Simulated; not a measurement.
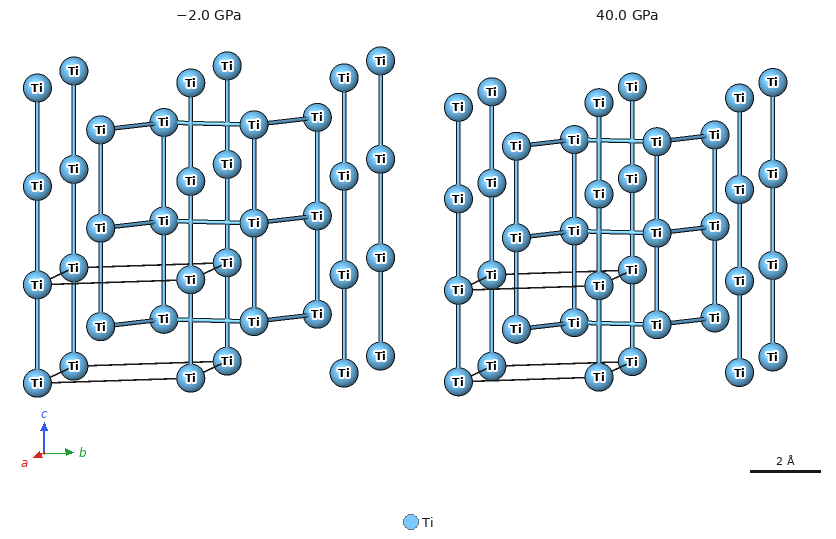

Solid Ti (set up in P6/mmm), relaxed (cell and atoms) at several target pressures. The picture shows the first and the last member. The picture is a ball-and-stick view of the cell of the calculation, repeated 1 × 2 × 3 with one cell outlined, seen slightly off an axis.

Computed with an electronic-structure code: DFT r2SCAN, scalar-relativistic, plane waves, PAW. (plane-wave cutoff 500 eV; k-point mesh 12 × 12 × 14 at −2.0 to 10.0, 12 × 12 × 16 at 20.0 and 40.0 GPa; occupations gaussian; smearing width 0.1 eV; no spin polarisation; cell and atoms relaxed; force threshold 0.008 eV/Å)

```csv
pressure (GPa),volume (Å³/atom),a (Å),c (Å)
−2.0,17.314,4.596,2.840
0.0,17.014,4.568,2.825
2.0,16.737,4.542,2.811
5.0,16.357,4.505,2.791
10.0,15.796,4.450,2.763
20.0,?,?,?
40.0,13.518,4.212,2.640
```

### One row is withheld. What does the calculation give there?

Murnaghan's form V = V₀(1 + B′P/B₀)^(−1/B′), with V₀ = 17.014 Å³ from the row at zero pressure, fits the other rows with B₀ = 119 GPa and B′ = 3.09 (largest miss 0.007 Å³). At 20.0 GPa it gives 17.014 × (1 + 3.09 × 20.0/119)^(−1/3.09) = 14.860 Å³ per atom. The calculation gives 14.872 Å³/atom (a = 4.356 Å, c = 2.715 Å). The estimate is 0.012 Å³/atom too low. From the first member to the last: Ti–Ti 3.009 → 2.767 Å, Ti–Ti 2.653 → 2.432 Å, Ti–Ti 2.840 → 2.640 Å.

The whole series:

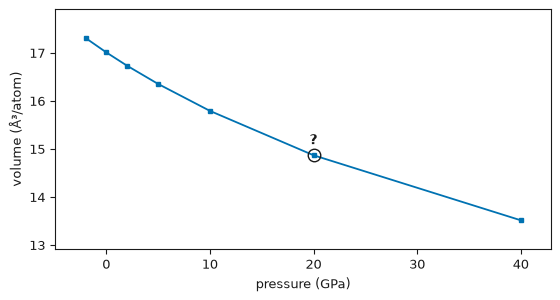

Whether another phase lies lower wasn't checked.

Cost: 7 of the runs behind this (inputs of 3 atoms) took 38 to 96 s of wall time each (median 78 s), on one thread of Arm Neoverse V2 or Intel Xeon 6975P-C (Granite Rapids). Among them: r2SCAN cell relaxation, 38 s. Launch command: `dft run input.yaml --threads 1 --pin off --max-ram 2560MiB --backend cpu --events-out ev --progress --plain --runs-dir out`. The hosts were shared with other jobs. The program was a development build.
